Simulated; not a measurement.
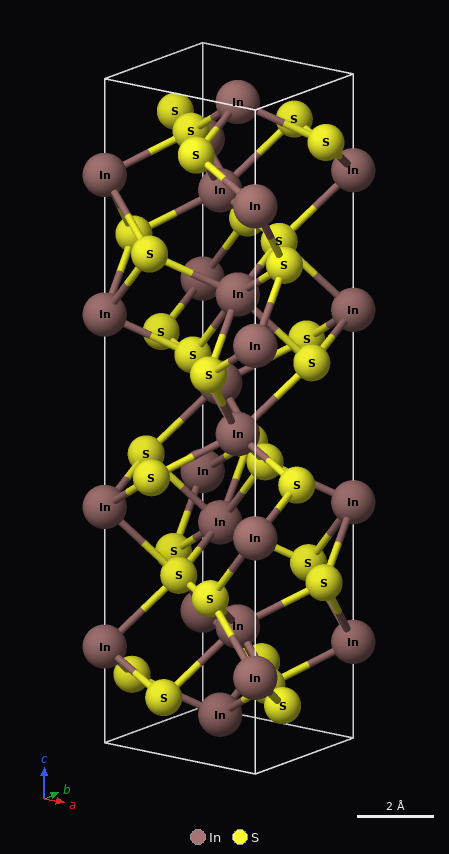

Drawn in the ball-and-stick manner and seen slightly off an axis. The parallelepiped is the conventional unit cell. Cell: a = 6.66 Å, b = 6.66 Å, c = 17.89 Å, α = 90.00°, β = 90.00°, γ = 120.00°.

The starting point was a structure as deposited in the Crystallography Open Database. Earlier steps of the study may have refined or changed the cell and positions. It was run through an electronic-structure code as a DFT input.

### Caption:

Formula: In$_{2}$S$_{3}$. The atoms follow space group R-3c (No. 167); the Bravais lattice is rhombohedral (trigonal R). This arrangement goes by the name corundum. Cell content: 12 In, 18 S, that is 6 formula units. Each In atom has six S in a distorted octahedral arrangement at about 2.6 to 2.7 Å around it. S is linked to four In at about 2.6 to 2.7 Å. The bonds build a three-dimensional framework.

Setup: unnamed code, DFT PBE, scalar-relativistic, plane waves, PAW; a 420 eV plane-wave basis, k-points about 0.19 Å⁻¹ apart, Gaussian smearing of 0.01 eV, no spin polarisation.

### Is it conducting or gapped at this level?

A semiconductor at this level, with a gap of 0.25 eV, indirect.

### What charge does Bader's analysis assign to each element?

In +1.32 e; S -0.88 e.

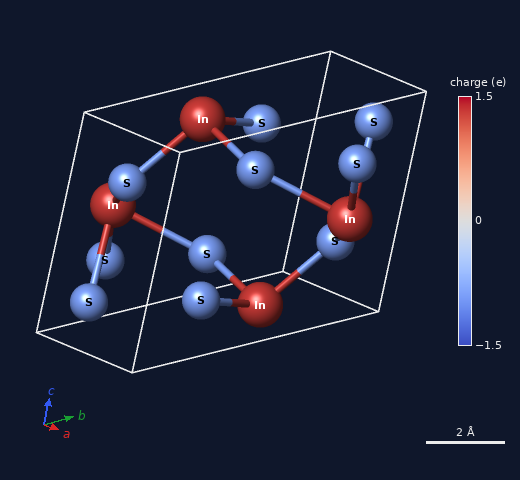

The atoms coloured by those charges. The run's cell of 10 atoms is drawn in a reduced setting, so axes and origin can differ from the first picture.

### Does this geometry sit at a stationary point of the energy?

Yes. All forces vanish to within 0.01 eV/Å. The pressure is 0.0 GPa, close to zero.

Timing: a run of the PBE single point behind this (10 atoms in its input) took 91 s on 2 threads of Arm Neoverse V2, with a peak memory of 1.1 GiB. Launch command: `dft run input.yaml --threads 2 --pin off --max-ram 5120MiB --backend cpu --events-out ev --progress --plain --runs-dir out`. The host was shared with other jobs. The program was a development build.
